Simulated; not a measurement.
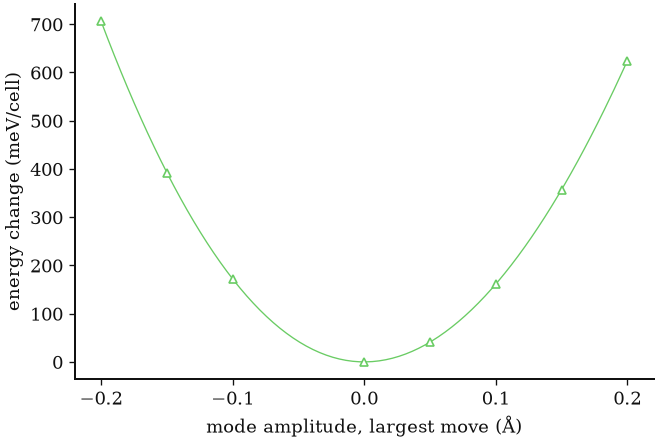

**Figure.** Energy change against mode amplitude for CoSi, space group P2_13 (No. 198).

The energy rises on both sides of the starting structure, which is therefore the lowest of these points. The energy change is 706.3 meV/cell at mode amplitude −0.20 Å and 624.2 meV/cell at 0.20 Å; the lowest computed point is at mode amplitude 0.00 Å (0.0 meV/cell). The harmonic force constant k (E = k x²/2 near the start) is 33.4 eV/Å². The phonon wavenumber is 256 cm⁻¹.

Computed with an electronic-structure code: a normal mode of the cell frozen into a crystal at growing amplitude, by plane-wave density functional theory with PAW datasets, free energies less that of the undisturbed cell; scalar-relativistic. Level: PBEsol, no spin polarisation.

- wave cutoff: 420 eV
- k mesh: 10×10×10
- occupations: Gaussian
- smearing width: 0.15 eV
- k shift: (0, 0, 0) (mesh steps)
- start: relaxed

The given structure:
```xyz
8
Lattice="4.3858 0.0000 0.0000 0.0000 4.3858 0.0000 0.0000 0.0000 4.3858" Properties=species:S:1:pos:R:3 pbc="T T T"
Co    0.6388    0.6388    0.6388
Co    1.5541    3.7471    2.8317
Co    2.8317    1.5541    3.7471
Co    3.7471    2.8317    1.5541
Si    3.6987    3.6987    3.6987
Si    2.8800    0.6871    1.5058
Si    1.5058    2.8800    0.6871
Si    0.6871    1.5058    2.8800
```

Displacement pattern for amplitude 1 (x, y, z for each atom, in the order of the cell):
```tsv
atom	x	y	z
Co1	0.58	0.58	0.58
Co2	0.21	-0.18	-0.55
Co3	-0.55	0.21	-0.18
Co4	-0.18	-0.55	0.21
Si5	0.19	0.19	0.19
Si6	0.11	-0.18	-0.25
Si7	-0.25	0.11	-0.18
Si8	-0.18	-0.25	0.11
```

Note: no spin polarisation, a magnetic state may lie lower.

Timing: 8 of the runs behind this (PBEsol single point; inputs of 8 atoms) took 22 to 51 s of wall time each (median 36 s), on 2 threads of Arm Neoverse V2. Launch command: `dft run input.yaml --threads 2 --pin off --max-ram 5120MiB --backend cpu --events-out ev --progress --plain --runs-dir out`. The hosts were shared with other jobs. The program was a development build.
